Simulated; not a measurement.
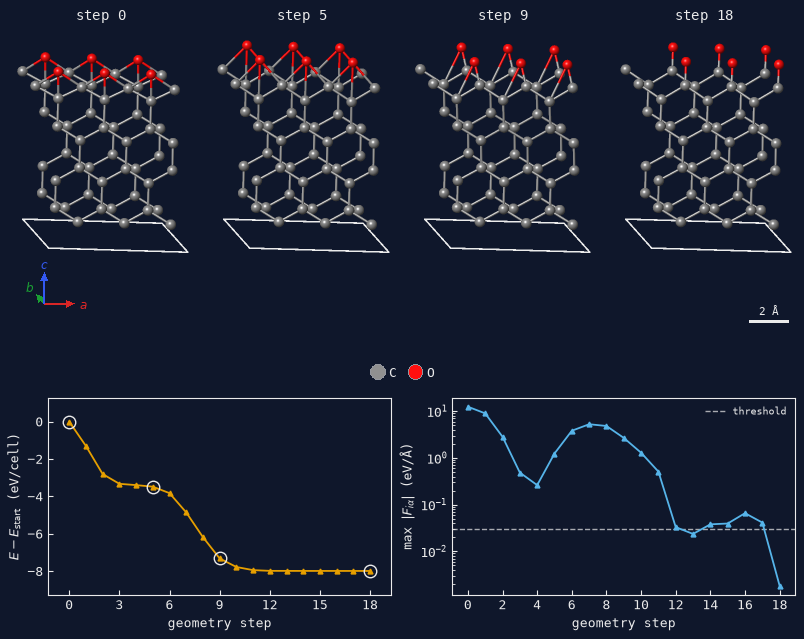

Frames of a constrained relaxation of a slab of composition C$_{8}$O (cut from the R-3m phase), marked on the history of the run. Style: ball-and-stick. Shown: the 3 × 2 repeat of the cell, outlined in the plane, without the vacuum, slightly off an axis.

Case: O put at a top C site. The slab is the (1 0 1) face of C with O on it. 4 atoms are held fixed.

Computed with DFT PBEsol, scalar-relativistic, plane waves, PAW.

The input:
```yaml
crystal:
  lattice:
    - [2.4589102516, 0.0, 0.0]
    - [-1.2294551258, 3.667449709, 0.0]
    - [0.0, 0.0, 25.9639274759]
  atoms:
    - { symbol: C, position: [0.7967867866, 0.5935735732, 0.3273772817] }
    - { symbol: C, position: [0.315595284, 0.631190568, 0.3541949105] }
    - { symbol: C, position: [0.3529778219, 0.7059556438, 0.4078432348] }
    - { symbol: C, position: [0.8717863193, 0.7435726386, 0.4346608636] }
    - { symbol: C, position: [0.9114590076, 0.822916651, 0.4887087079] }
    - { symbol: C, position: [0.4314731292, 0.8629453749, 0.5149168003] }
    - { symbol: C, position: [0.4746413786, 0.9492811675, 0.5702536784] }
    - { symbol: C, position: [0.9937936716, 0.987585573, 0.5935049425] }
    - { symbol: O, position: [0.4746413786, 0.9492811675, 0.6250872215], spin: 2.0 }
basis:
  ecutwfc: 420
kpoints:
  mp_grid: { grid: [12, 8, 1] }
hamiltonian:
  xc: pbesol
scf:
  occupations: { method: gaussian, width: 0.05 }
output:
  forces: true
  eigenvalues: true
  populations: true
magnetization:
  spin_polarized: true
relax:
  adjacent_minimum: "off"
  f_tol: 0.03
  max_steps: 70
  constraints: [{ sites: [0, 1, 2, 3] }]
efield:
  axis: 3
  dipole_correction: true
  ramp_width: 0.04
```

Command:
```bash
dft run input.yaml --threads 2 --pin off --max-ram 5120MiB --backend cpu --events-out ev --progress --plain --runs-dir out
```

Question: Describe the path.

Answer: Over 18 geometry steps the energy falls by 7.986 eV per cell of the calculation. Largest force component left free by the constraints: 13 eV/Å at the start, 0.0018 eV/Å at the end. The forces were under the threshold at step 13 (counted from 0), but the run went on from there. The atom that moves furthest is O9 (1.43 Å at 72° to the normal (+c side)). Largest moves by element: O 1.43 Å, C 0.11 Å. The cell stays as it was. Among the contacts that change: C8–O9 1.484 → 2.754 Å, C7–O9 1.424 → 2.362 Å, C8–O9 (another image) 1.484 → 1.241 Å, C7–C8 1.377 → 1.454 Å. Near contacts open, among them: C7–O9 (1.42 → 2.36 Å), C8–O9 (1.48 → 2.75 Å). Among the angles between lasting bonds that change: C7–C8–O9 59.5° → 122.2°, C7–C8–O9 166.4° → 122.2°, C7–C8–C7 126.5° → 115.5°. The run may lie on a higher electronic state than the lowest, so the end point isn't shown to be the ground-state structure. Cost: 9.9 min on 2 threads of Intel(R) Xeon(R) 6975P-C (Granite Rapids), with other jobs on the host, peak memory 1.5 GiB. From step 0 to 5: O9 moves most (0.67 Å), energy −3.479 eV per cell of the calculation. From step 5 to 9: O9 moves most (0.72 Å), energy −3.837 eV per cell of the calculation. From step 9 to 18: O9 moves most (0.76 Å), energy −0.669 eV per cell of the calculation.

Limits of the set-up: the periodic images lie only 2.5 Å apart, so the values are limited by the cell's size.
